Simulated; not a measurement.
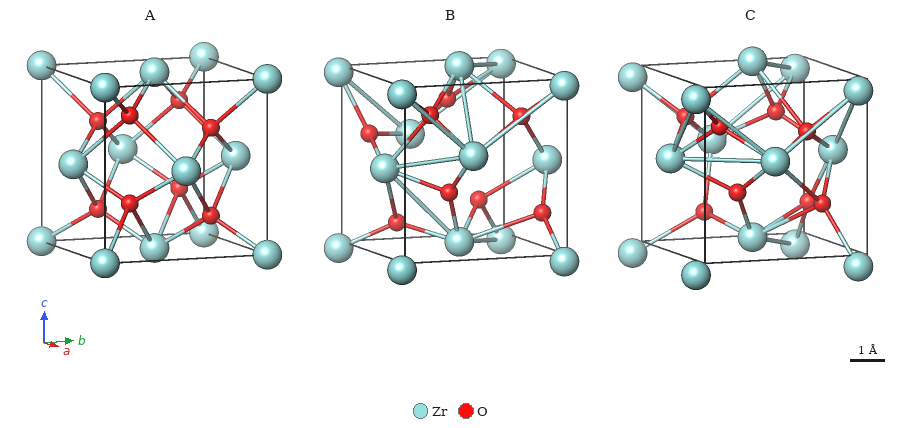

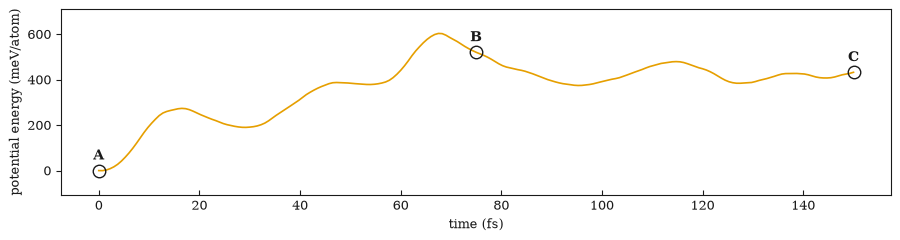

Molecular dynamics of a 12-atom cell of ZrO2 (set up in P4_2/nmc), 150 fs long. The cell was cut from the crystal with space group P4_2/nmc. Frames (A at 0 fs, B at 75 fs, C at 150 fs) and the history of the run. A ball-and-stick model of the simulation cell, seen slightly off an axis. Bonds to atoms that aren't drawn are left out.

Method: DFT PBE-D3(BJ), scalar-relativistic, plane waves, PAW. Settings: plane-wave cutoff 420 eV; k-point mesh 2 × 2 × 2; Fermi-Dirac smearing 0.36 eV; volume 1.05 times that of the reference cell; Langevin thermostat (NVT); set temperature 4200 K; time step 0.75 fs; friction 0.02 per fs.

Q: What happens in this trajectory?

A: In the second half of the run the atoms are, in the root-mean-square, this far from where they began (common drift taken out): O 0.60 Å, Zr 0.46 Å. The run lasts only 150 fs, too short to tell vibration from diffusion. Over the second half the temperature averages 3793 K (spread ±752 K). The potential energy in the second half lies on average 425 meV per atom above the first frame.

Cost: 12 min on 1 thread of Arm Neoverse V1, with other jobs on the host, peak memory 0.49 GiB.

PAW datasets: the set soft_1.
